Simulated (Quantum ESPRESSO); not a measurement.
## Electronic-structure run of Cd2S (part 1 of 3)

Cd2S (P3m1, 3 atoms in the cell), computed with Kohn-Sham DFT of a periodic cell, r2SCAN, SG15 PBE 1.2, no spin polarisation (Quantum ESPRESSO 7.5).

The structure derives from a Materials Project entry.

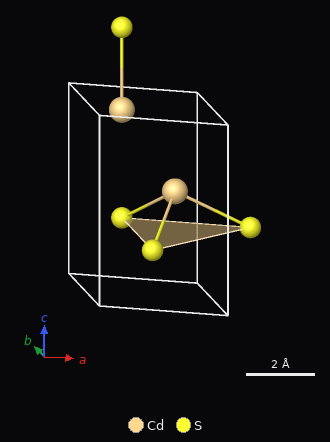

Fig. 1: The structure (polyhedral view of the cell of the calculation, seen slightly off an axis; polyhedra are completed across the faces of the cell). An atom can appear more than once, as a periodic image.

Input file
```
&CONTROL
  calculation = 'scf'
  prefix = 'pwscf'
  outdir = './tmp'
  pseudo_dir = './pseudo'
  tprnfor = .true.
  tstress = .true.
  disk_io = 'low'
/
&SYSTEM
  ibrav = 0
  celldm(1) = 8
  nat = 3
  ntyp = 2
  ecutwfc = 70
  nbnd = 32
  input_dft = 'r2scan'
  occupations = 'smearing'
  smearing = 'fd'
  degauss = 0.00367493
  nosym = .true.
/
&ELECTRONS
  conv_thr = 1d-08
  electron_maxstep = 120
  mixing_beta = 0.5
/
ATOMIC_SPECIES
Cd   112.4140 Cd_ONCV_PBE-1.2.upf
S     32.0600 S_ONCV_PBE-1.2.upf
CELL_PARAMETERS alat
  0.9360451393584   0.0000000000000   0.0000000000000
 -0.4680225696792   0.8106388697852   0.0000000000000
  0.0000000000000   0.0000000000000   1.3722227356709
ATOMIC_POSITIONS crystal
Cd     0.3333333333    0.6666666667    0.9327170000
Cd     0.6666666667    0.3333333333    0.5787350000
S      0.3333333333    0.6666666667    0.3657050000
K_POINTS automatic
6 6 4 0 0 0
```

File bands.in
```
&CONTROL
  calculation = 'bands'
  prefix = 'pwscf'
  outdir = './tmp'
  pseudo_dir = './pseudo'
  disk_io = 'low'
  verbosity = 'high'
/
&SYSTEM
  ibrav = 0
  celldm(1) = 8
  nat = 3
  ntyp = 2
  ecutwfc = 70
  nbnd = 32
  input_dft = 'r2scan'
  occupations = 'smearing'
  smearing = 'fd'
  degauss = 0.00367493
  nosym = .true.
/
&ELECTRONS
  conv_thr = 1d-08
  electron_maxstep = 120
  mixing_beta = 0.5
  diago_full_acc = .true.
  startingwfc = 'random'
/
ATOMIC_SPECIES
Cd   112.4140 Cd_ONCV_PBE-1.2.upf
S     32.0600 S_ONCV_PBE-1.2.upf
CELL_PARAMETERS alat
  0.9360451393584   0.0000000000000   0.0000000000000
 -0.4680225696792   0.8106388697852   0.0000000000000
  0.0000000000000   0.0000000000000   1.3722227356709
ATOMIC_POSITIONS crystal
Cd     0.3333333333    0.6666666667    0.9327170000
Cd     0.6666666667    0.3333333333    0.5787350000
S      0.3333333333    0.6666666667    0.3657050000
K_POINTS crystal
60
 0.0000000000  0.0000000000  0.0000000000 1
 0.0714285714  0.0000000000  0.0000000000 1
 0.1428571429  0.0000000000  0.0000000000 1
 0.2142857143  0.0000000000  0.0000000000 1
 0.2857142857  0.0000000000  0.0000000000 1
 0.3571428571  0.0000000000  0.0000000000 1
 0.4285714286  0.0000000000  0.0000000000 1
 0.5000000000  0.0000000000  0.0000000000 1
 0.4583333333  0.0833333333  0.0000000000 1
 0.4166666667  0.1666666667  0.0000000000 1
 0.3750000000  0.2500000000  0.0000000000 1
 0.3333333333  0.3333333333  0.0000000000 1
 0.2962962963  0.2962962963  0.0000000000 1
 0.2592592593  0.2592592593  0.0000000000 1
 0.2222222222  0.2222222222  0.0000000000 1
 0.1851851852  0.1851851852  0.0000000000 1
 0.1481481481  0.1481481481  0.0000000000 1
 0.1111111111  0.1111111111  0.0000000000 1
 0.0740740741  0.0740740741  0.0000000000 1
 0.0370370370  0.0370370370  0.0000000000 1
 0.0000000000  0.0000000000  0.0000000000 1
 0.0000000000  0.0000000000  0.1250000000 1
 0.0000000000  0.0000000000  0.2500000000 1
 0.0000000000  0.0000000000  0.3750000000 1
 0.0000000000  0.0000000000  0.5000000000 1
 0.0625000000  0.0000000000  0.5000000000 1
 0.1250000000  0.0000000000  0.5000000000 1
 0.1875000000  0.0000000000  0.5000000000 1
 0.2500000000  0.0000000000  0.5000000000 1
 0.3125000000  0.0000000000  0.5000000000 1
 0.3750000000  0.0000000000  0.5000000000 1
 0.4375000000  0.0000000000  0.5000000000 1
 0.5000000000  0.0000000000  0.5000000000 1
 0.4666666667  0.0666666667  0.5000000000 1
 0.4333333333  0.1333333333  0.5000000000 1
 0.4000000000  0.2000000000  0.5000000000 1
 0.3666666667  0.2666666667  0.5000000000 1
 0.3333333333  0.3333333333  0.5000000000 1
 0.3000000000  0.3000000000  0.5000000000 1
 0.2666666667  0.2666666667  0.5000000000 1
 0.2333333333  0.2333333333  0.5000000000 1
 0.2000000000  0.2000000000  0.5000000000 1
 0.1666666667  0.1666666667  0.5000000000 1
 0.1333333333  0.1333333333  0.5000000000 1
 0.1000000000  0.1000000000  0.5000000000 1
 0.0666666667  0.0666666667  0.5000000000 1
 0.0333333333  0.0333333333  0.5000000000 1
 0.0000000000  0.0000000000  0.5000000000 1
 0.5000000000  0.0000000000  0.5000000000 1
 0.5000000000  0.0000000000  0.4000000000 1
 0.5000000000  0.0000000000  0.3000000000 1
 0.5000000000  0.0000000000  0.2000000000 1
 0.5000000000  0.0000000000  0.1000000000 1
 0.5000000000  0.0000000000  0.0000000000 1
 0.3333333333  0.3333333333  0.0000000000 1
 0.3333333333  0.3333333333  0.1000000000 1
 0.3333333333  0.3333333333  0.2000000000 1
 0.3333333333  0.3333333333  0.3000000000 1
 0.3333333333  0.3333333333  0.4000000000 1
 0.3333333333  0.3333333333  0.5000000000 1
```

Command:
```bash
OMP_NUM_THREADS=1 mpirun -n 2 pw.x -nk 2 -in pw.in > pw.out
OMP_NUM_THREADS=1 mpirun -n 2 pw.x -nk 2 -in bands.in > bands.out
```

The program's output
```
This program is part of the open-source Quantum ESPRESSO suite
     for quantum simulation of materials; please cite
         "P. Giannozzi et al., J. Phys.:Condens. Matter 21 395502 (2009);
         "P. Giannozzi et al., J. Phys.:Condens. Matter 29 465901 (2017);
         "P. Giannozzi et al., J. Chem. Phys. 152 154105 (2020);
          URL
     in publications or presentations arising from this work. More details at

     IMPORTANT: XC functional enforced from input :
     Exchange-correlation= R2SCAN
                           (   0   0   0   0   0 497 498)
     Any further DFT definition will be discarded
     Please, verify this is what you really want

     K-points division:     npool     =       2
     Subspace diagonalization in iterative solution of the eigenvalue problem:
     a serial algorithm will be used

     G-vector sticks info
     --------------------
     sticks:   dense  smooth     PW     G-vecs:    dense   smooth      PW
     Sum        1069    1069    337                42263    42263    7041

     Using Slab Decomposition

     bravais-lattice index     =            0
     lattice parameter (alat)  =       8.0000  a.u.
     unit-cell volume          =     533.1124 (a.u.)^3
     number of atoms/cell      =            3
     number of atomic types    =            2
     number of electrons       =        46.00
     number of Kohn-Sham states=           32
     kinetic-energy cutoff     =      70.0000  Ry
     charge density cutoff     =     280.0000  Ry
     scf convergence threshold =      1.0E-08
     mixing beta               =       0.5000
     number of iterations used =            8  plain     mixing
     Exchange-correlation= R2SCAN
                           (   0   0   0   0   0 497 498)

     celldm(1)=   8.000000  celldm(2)=   0.000000  celldm(3)=   0.000000
     celldm(4)=   0.000000  celldm(5)=   0.000000  celldm(6)=   0.000000

     crystal axes: (cart. coord. in units of alat)
               a(1) = (   0.936045   0.000000   0.000000 )
               a(2) = (  -0.468023   0.810639   0.000000 )
               a(3) = (   0.000000   0.000000   1.372223 )

     reciprocal axes: (cart. coord. in units 2 pi/alat)
               b(1) = (  1.068325  0.616797 -0.000000 )
               b(2) = (  0.000000  1.233595  0.000000 )
               b(3) = (  0.000000 -0.000000  0.728745 )

     PseudoPot. # 1 for Cd read from file:
     Cd_ONCV_PBE-1.2.upf
     Pseudo is Norm-conserving, Zval = 20.0
     Generated using ONCVPSP code by D. R. Hamann
     Using radial grid of  602 points,  6 beta functions with:
                l(1) =   0
                l(2) =   0
                l(3) =   1
                l(4) =   1
                l(5) =   2
                l(6) =   2

     PseudoPot. # 2 for S  read from file:
     S_ONCV_PBE-1.2.upf
     Pseudo is Norm-conserving, Zval =  6.0
     Generated using ONCVPSP code by D. R. Hamann
     Using radial grid of  602 points,  4 beta functions with:
                l(1) =   0
                l(2) =   0
                l(3) =   1
                l(4) =   1

     atomic species   valence    mass     pseudopotential
     Cd               20.00   112.41400     Cd( 1.00)
     S                 6.00    32.06000     S ( 1.00)

     No symmetry found

   Cartesian axes

     site n.     atom                  positions (alat units)
         1        Cd     tau(   1) = (  -0.0000000   0.5404259   1.2798955  )
         2        Cd     tau(   2) = (   0.4680226   0.2702130   0.7941533  )
         3        S      tau(   3) = (  -0.0000000   0.5404259   0.5018287  )

     number of k points=    76  Fermi-Dirac smearing, width (Ry)=  0.0037
                       cart. coord. in units 2pi/alat
        k(    1) = (   0.0000000   0.0000000   0.0000000), wk =   0.0138889
        k(    2) = (   0.0000000   0.0000000   0.1821862), wk =   0.0277778
        k(    3) = (   0.0000000   0.0000000  -0.3643723), wk =   0.0138889
        k(    4) = (   0.0000000   0.2055992   0.0000000), wk =   0.0277778
        k(    5) = (   0.0000000   0.2055992   0.1821862), wk =   0.0277778
        k(    6) = (   0.0000000   0.2055992  -0.3643723), wk =   0.0277778
        k(    7) = (   0.0000000   0.2055992  -0.1821862), wk =   0.0277778
        k(    8) = (   0.0000000   0.4111983   0.0000000), wk =   0.0277778
        k(    9) = (   0.0000000   0.4111983   0.1821862), wk =   0.0277778
        k(   10) = (   0.0000000   0.4111983  -0.3643723), wk =   0.0277778
        k(   11) = (   0.0000000   0.4111983  -0.1821862), wk =   0.0277778
        k(   12) = (   0.0000000  -0.6167975   0.0000000), wk =   0.0138889
        k(   13) = (   0.0000000  -0.6167975   0.1821862), wk =   0.0277778
        k(   14) = (   0.0000000  -0.6167975  -0.3643723), wk =   0.0138889
        k(   15) = (   0.1780541   0.1027996   0.0000000), wk =   0.0277778
        k(   16) = (   0.1780541   0.1027996   0.1821862), wk =   0.0277778
        k(   17) = (   0.1780541   0.1027996  -0.3643723), wk =   0.0277778
        k(   18) = (   0.1780541   0.1027996  -0.1821862), wk =   0.0277778
        k(   19) = (   0.1780541   0.3083987   0.0000000), wk =   0.0277778
        k(   20) = (   0.1780541   0.3083987   0.1821862), wk =   0.0277778
        k(   21) = (   0.1780541   0.3083987  -0.3643723), wk =   0.0277778
        k(   22) = (   0.1780541   0.3083987  -0.1821862), wk =   0.0277778
        k(   23) = (   0.1780541   0.5139979   0.0000000), wk =   0.0277778
        k(   24) = (   0.1780541   0.5139979   0.1821862), wk =   0.0277778
        k(   25) = (   0.1780541   0.5139979  -0.3643723), wk =   0.0277778
        k(   26) = (   0.1780541   0.5139979  -0.1821862), wk =   0.0277778
        k(   27) = (   0.1780541  -0.5139979   0.0000000), wk =   0.0277778
        k(   28) = (   0.1780541  -0.5139979   0.1821862), wk =   0.0277778
        k(   29) = (   0.1780541  -0.5139979  -0.3643723), wk =   0.0277778
        k(   30) = (   0.1780541  -0.5139979  -0.1821862), wk =   0.0277778
        k(   31) = (   0.1780541  -0.3083987   0.0000000), wk =   0.0277778
        k(   32) = (   0.1780541  -0.3083987   0.1821862), wk =   0.0277778
        k(   33) = (   0.1780541  -0.3083987  -0.3643723), wk =   0.0277778
        k(   34) = (   0.1780541  -0.3083987  -0.1821862), wk =   0.0277778
        k(   35) = (   0.1780541  -0.1027996   0.0000000), wk =   0.0277778
        k(   36) = (   0.1780541  -0.1027996   0.1821862), wk =   0.0277778
        k(   37) = (   0.1780541  -0.1027996  -0.3643723), wk =   0.0277778
        k(   38) = (   0.1780541  -0.1027996  -0.1821862), wk =   0.0277778
        k(   39) = (   0.3561082   0.2055992   0.0000000), wk =   0.0277778
        k(   40) = (   0.3561082   0.2055992   0.1821862), wk =   0.0277778
        k(   41) = (   0.3561082   0.2055992  -0.3643723), wk =   0.0277778
        k(   42) = (   0.3561082   0.2055992  -0.1821862), wk =   0.0277778
        k(   43) = (   0.3561082   0.4111983   0.0000000), wk =   0.0277778
        k(   44) = (   0.3561082   0.4111983   0.1821862), wk =   0.0277778
        k(   45) = (   0.3561082   0.4111983  -0.3643723), wk =   0.0277778
        k(   46) = (   0.3561082   0.4111983  -0.1821862), wk =   0.0277778
        k(   47) = (   0.3561082   0.6167975   0.0000000), wk =   0.0277778
        k(   48) = (   0.3561082   0.6167975   0.1821862), wk =   0.0277778
        k(   49) = (   0.3561082   0.6167975  -0.3643723), wk =   0.0277778
        k(   50) = (   0.3561082   0.6167975  -0.1821862), wk =   0.0277778
        k(   51) = (   0.3561082  -0.4111983   0.0000000), wk =   0.0277778
        k(   52) = (   0.3561082  -0.4111983   0.1821862), wk =   0.0277778
        k(   53) = (   0.3561082  -0.4111983  -0.3643723), wk =   0.0277778
        k(   54) = (   0.3561082  -0.4111983  -0.1821862), wk =   0.0277778
        k(   55) = (   0.3561082  -0.2055992   0.0000000), wk =   0.0277778
        k(   56) = (   0.3561082  -0.2055992   0.1821862), wk =   0.0277778
        k(   57) = (   0.3561082  -0.2055992  -0.3643723), wk =   0.0277778
        k(   58) = (   0.3561082  -0.2055992  -0.1821862), wk =   0.0277778
        k(   59) = (   0.3561082   0.0000000   0.0000000), wk =   0.0277778
        k(   60) = (   0.3561082   0.0000000   0.1821862), wk =   0.0277778
        k(   61) = (   0.3561082   0.0000000  -0.3643723), wk =   0.0277778
        k(   62) = (   0.3561082   0.0000000  -0.1821862), wk =   0.0277778
        k(   63) = (  -0.5341623  -0.3083987   0.0000000), wk =   0.0138889
        k(   64) = (  -0.5341623  -0.3083987   0.1821862), wk =   0.0277778
        k(   65) = (  -0.5341623  -0.3083987  -0.3643723), wk =   0.0138889
        k(   66) = (  -0.5341623  -0.1027996   0.0000000), wk =   0.0277778
        k(   67) = (  -0.5341623  -0.1027996   0.1821862), wk =   0.0277778
        k(   68) = (  -0.5341623  -0.1027996  -0.3643723), wk =   0.0277778
        k(   69) = (  -0.5341623  -0.1027996  -0.1821862), wk =   0.0277778
        k(   70) = (  -0.5341623   0.1027996   0.0000000), wk =   0.0277778
        k(   71) = (  -0.5341623   0.1027996   0.1821862), wk =   0.0277778
        k(   72) = (  -0.5341623   0.1027996  -0.3643723), wk =   0.0277778
        k(   73) = (  -0.5341623   0.1027996  -0.1821862), wk =   0.0277778
        k(   74) = (  -0.5341623  -0.9251962   0.0000000), wk =   0.0138889
        k(   75) = (  -0.5341623  -0.9251962   0.1821862), wk =   0.0277778
        k(   76) = (  -0.5341623  -0.9251962  -0.3643723), wk =   0.0138889

     Dense  grid:    42263 G-vectors     FFT dimensions: (  40,  40,  60)

     WARNING: libxc functional with ID  497 depends
      on external parameters: check the user_guide of
      QE if you need to modify them or to check their
      default values.

     WARNING: libxc functional with ID  498 depends
      on external parameters: check the user_guide of
      QE if you need to modify them or to check their
      default values.

     Initial potential from superposition of free atoms

     starting charge      45.9208, renormalised to      46.0000
     Starting wfcs are random

     Self-consistent Calculation

     iteration #  1     ecut=    70.00 Ry     beta= 0.50
     Davidson diagonalization with overlap
     ethr =  1.00E-02,  avg # of iterations =  9.7

     total energy              =    -642.06806343 Ry
     estimated scf accuracy    <      33.38804786 Ry

     iteration #  2     ecut=    70.00 Ry     beta= 0.50
     Davidson diagonalization with overlap
     ethr =  1.00E-02,  avg # of iterations =  1.0

     total energy              =    -642.19045859 Ry
     estimated scf accuracy    <       6.94748361 Ry

     iteration #  3     ecut=    70.00 Ry     beta= 0.50
     Davidson diagonalization with overlap
     ethr =  1.00E-02,  avg # of iterations =  1.0

     total energy              =    -642.20084692 Ry
     estimated scf accuracy    <       0.33846112 Ry

     iteration #  4     ecut=    70.00 Ry     beta= 0.50
     Davidson diagonalization with overlap
     ethr =  7.36E-04,  avg # of iterations =  1.4

     total energy              =    -642.23021308 Ry
     estimated scf accuracy    <       0.00515347 Ry

     iteration #  5     ecut=    70.00 Ry     beta= 0.50
     Davidson diagonalization with overlap
     ethr =  1.12E-05,  avg # of iterations =  6.2

     total energy              =    -642.23103662 Ry
     estimated scf accuracy    <       0.00016095 Ry

     iteration #  6     ecut=    70.00 Ry     beta= 0.50
     Davidson diagonalization with overlap
     ethr =  3.50E-07,  avg # of iterations =  2.2

     total energy              =    -642.23107770 Ry
     estimated scf accuracy    <       0.00010288 Ry

     iteration #  7     ecut=    70.00 Ry     beta= 0.50
     Davidson diagonalization with overlap
     ethr =  2.24E-07,  avg # of iterations =  1.7

     total energy              =    -642.23108266 Ry
     estimated scf accuracy    <       0.00000883 Ry

     iteration #  8     ecut=    70.00 Ry     beta= 0.50
     Davidson diagonalization with overlap
     ethr =  1.92E-08,  avg # of iterations =  2.0

     total energy              =    -642.23108350 Ry
     estimated scf accuracy    <       0.00000039 Ry
```

The r2SCAN band structure behind this (3 atoms in its input) took 5.3 min of wall time on 2 MPI ranks of Intel Xeon Platinum 8488C (Sapphire Rapids). The host was shared with other jobs.
